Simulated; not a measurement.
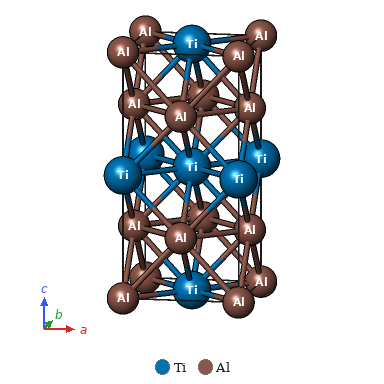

System: Ti₃Al₅, space group P4/mmm (No. 123). The picture shows the conventional cell.

Input of the run:
```
crystal:
  lattice:
    - [3.880467218, 0.0, 0.0]
    - [0.0, 3.880467218, 0.0]
    - [0.0, 0.0, 8.2424645836]
  atoms:
    - { symbol: Ti, position: [0.0, 0.0, 0.5] }
    - { symbol: Ti, position: [0.5, 0.5, 0.0] }
    - { symbol: Ti, position: [0.5, 0.5, 0.5] }
    - { symbol: Al, position: [0.0, 0.5, 0.2527081576] }
    - { symbol: Al, position: [0.0, 0.5, 0.7472918424] }
    - { symbol: Al, position: [0.5, 0.0, 0.2527081576] }
    - { symbol: Al, position: [0.5, 0.0, 0.7472918424] }
    - { symbol: Al, position: [0.0, 0.0, 0.0] }
basis:
  ecutwfc: 420
kpoints:
  mp_grid: { grid: [10, 10, 4] }
hamiltonian:
  xc: lda
scf:
  occupations: { method: fermi_dirac, width: 0.15 }
output:
  eigenvalues: true
phonons:
  method: dfpt
  eigenvectors: true
```

Launched with:
```bash
dft run input.yaml --threads 2 --pin off --max-ram 6144MiB --backend cpu --events-out ev --progress --plain --runs-dir out
```

Method: harmonic phonon frequencies at the zone centre with atoms at rest in the given cell, without the long-range term of polar modes, the three translations left out, imaginary frequencies are negative; plane waves with PAW datasets, Γ-centred k mesh. Level: LDA, no spin polarisation.

| setting | value |
| --- | --- |
| wave cutoff | 420 eV |
| k mesh | 10×10×4 |
| occupations | Fermi–Dirac |
| smearing width | 0.15 eV |
| volume relative to the relaxed cell | 1.02 |
| phonon method | linear response |

Predict the zone-centre optical phonon frequencies (the three acoustic modes are left out).

No frequency is imaginary, so the structure is stable to these displacements (zone-boundary modes weren't tested here). The highest mode lies at 331.2 cm⁻¹. The optical modes lie at 130.2, 171.5 (×2), 194.1 (×2), 221.1, 248.2 (×2), 276.6, 277.6, 278.4, 284.7 (×2), 285.2, 307.1 (×2), 315.2, 320.0 (×2), 331.2 (×2) cm⁻¹.

| frequency (cm⁻¹) |
| --- |
| 130.2 |
| 171.5 |
| 171.5 |
| 194.1 |
| 194.1 |
| 221.1 |
| 248.2 |
| 248.2 |
| 276.6 |
| 277.6 |
| 278.4 |
| 284.7 |
| 284.7 |
| 285.2 |
| 307.1 |
| 307.1 |
| 315.2 |
| 320.0 |
| 320.0 |
| 331.2 |
| 331.2 |

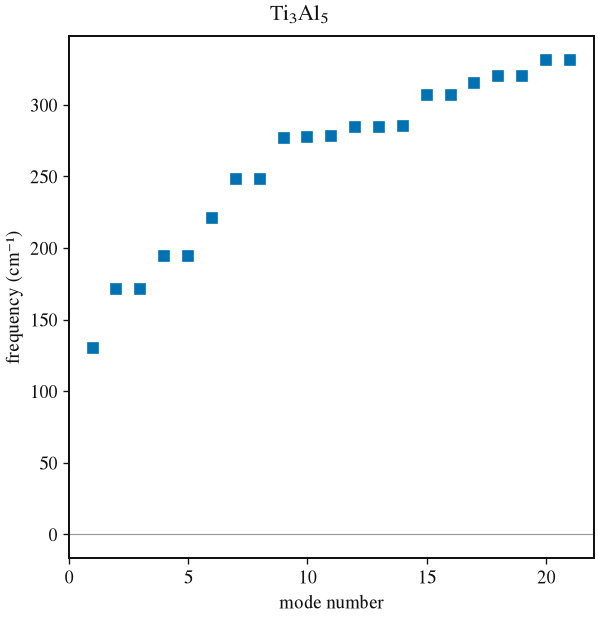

Caveats: bands taken in; metal sensitive to the k mesh.

Time and hardware: the LDA phonon run behind this took 2.4 min (wall time) on 2 threads of Intel Xeon 6975P-C (Granite Rapids), with a peak memory of 1.9 GiB. The host was shared, so the time is rough. The program was a development build.
